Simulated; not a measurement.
Start from this file.

```
Cu F
1.0
     3.30430    0.00000    0.00000
     0.00000    4.51852    0.00000
    -2.77369    0.00000    4.53737
Cu F
2 4
Cartesian
  0.0000 0.0000 0.0000
  1.9175 2.2593 2.2687
  -0.0198 1.3297 1.3357
  1.9373 3.5889 0.9330
  0.5505 3.1889 3.2017
  -1.4067 0.9296 3.6043
```

Question: Summarise the structure in words.

Answer: It has the composition CuF2. The atoms follow space group P2_1/c (No. 14); the Bravais lattice is primitive monoclinic. Content of the cell: 2 Cu, 4 F (Z = 2). Counting contacts within bonding distance, the coordination numbers are Cu 6 and F 3.

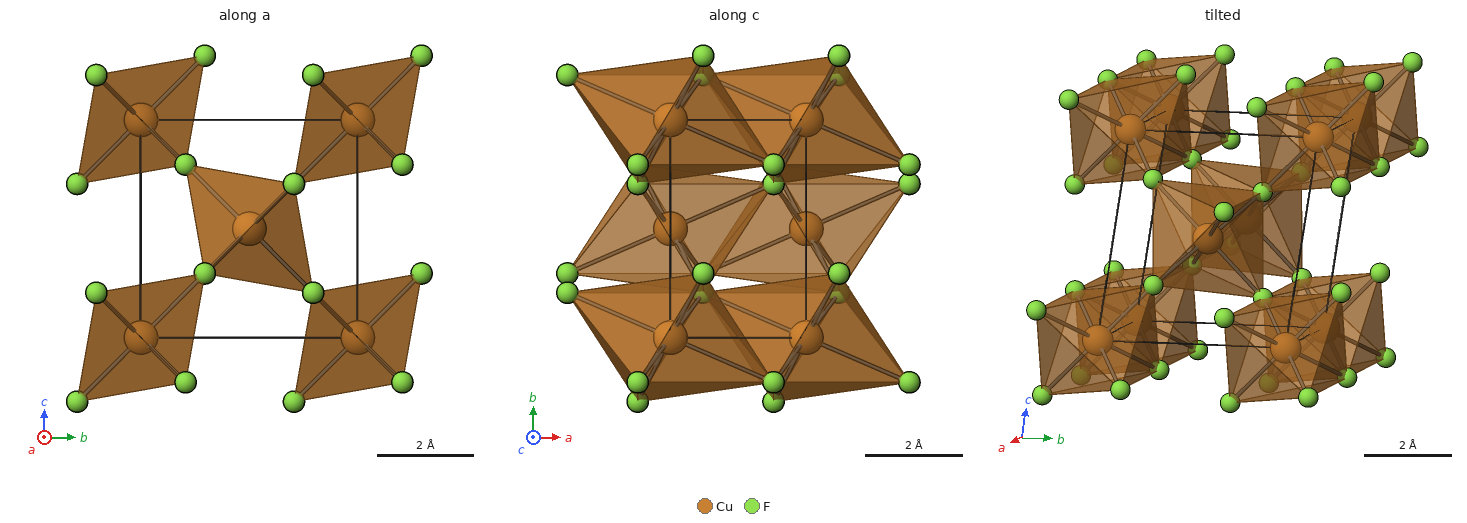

The crystal in a polyhedral representation, seen along the a axis, along the c axis and slightly off an axis. The conventional unit cell is outlined; an atom on or near a face, edge or corner is repeated at each equivalent position. Some neighbours outside the box are added.

Provenance: a structure as deposited in the Crystallography Open Database, scaled to 98.6 % of the listed volume. The atoms were relaxed in a fixed cell with DFT, PAW plane waves, LDA, spin-orbit.

The run behind this (6 atoms in its input) took 8.7 min on 2 threads of Arm Neoverse V2, with a peak memory of 0.86 GiB. Launch command: `dft run input.yaml --threads 2 --pin off --max-ram 2560MiB --backend cpu --events-out ev --progress --plain --runs-dir out`. The host was shared, so the time is rough. The program was a development build.
